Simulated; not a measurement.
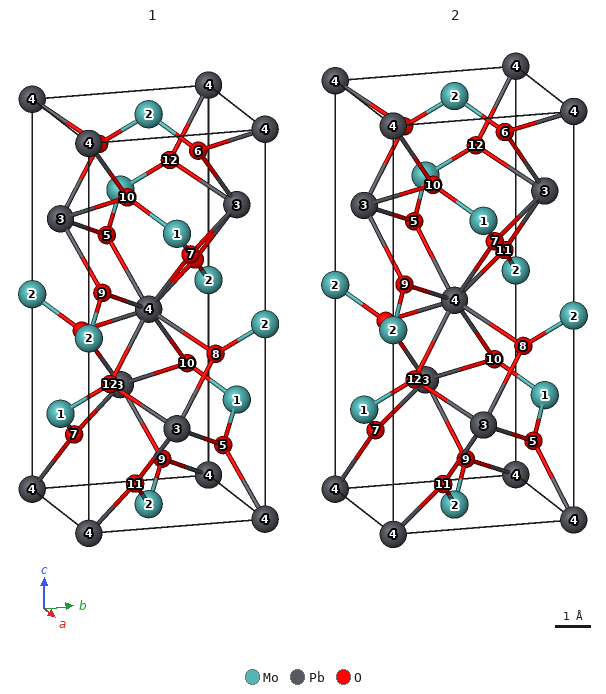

Two geometries of a crystal of MoPbO₄ (set up in I4_1/a): one is the relaxed structure, the other was perturbed away from it. The picture is a ball-and-stick view of the conventional cell (2 times the calculation's cell), seen slightly off an axis. Lengths and directions refer to the drawn axes.

Computed with DFT PBE+D3(BJ), scalar-relativistic, plane waves, PAW. Set-up: plane-wave cutoff 420 eV; k-point mesh 6 × 6 × 6; occupations gaussian; smearing width 0.02 eV; no spin polarisation.

Question: Which one is perturbed?

Answer: Structure 1 is the perturbed one. The volume is changed by −9.0 %. The cell's shape and the atoms are relaxed at that volume. The drawn cell changes as follows: a = b 5.463 → 5.333 Å (−2.4 %), c 12.154 → 11.603 Å (−4.5 %); the volume changes by −9.0 %. The largest moves relative to the cell, 0.085 Å, are those of 8 atoms (O5, O6, O7, O8 and others). O10 goes roughly along [−3 1 1]. Pb and Mo stay in place. Among the bonded contacts that change: O–Pb 2.624 → 2.523 Å, O–Pb 2.642 → 2.541 Å, Mo–O 1.784 → 1.777 Å. The space group stays I4_1/a (No. 88). It costs 30.7 meV per atom. Pressure: 0.0 GPa before, 7.9 GPa after. The gap on the k-mesh: 2.73 eV before, 2.20 eV after.

Wall time of the runs with 12 atoms in the input: PBE+D3(BJ) fixed-volume relaxation, 35 s; PBE+D3(BJ) cell relaxation, 72 s. They ran on 2 threads of Intel Xeon Platinum 8488C (Sapphire Rapids). This isn't a like-for-like benchmark. The hosts were shared, so the times are rough. The program was a development build.
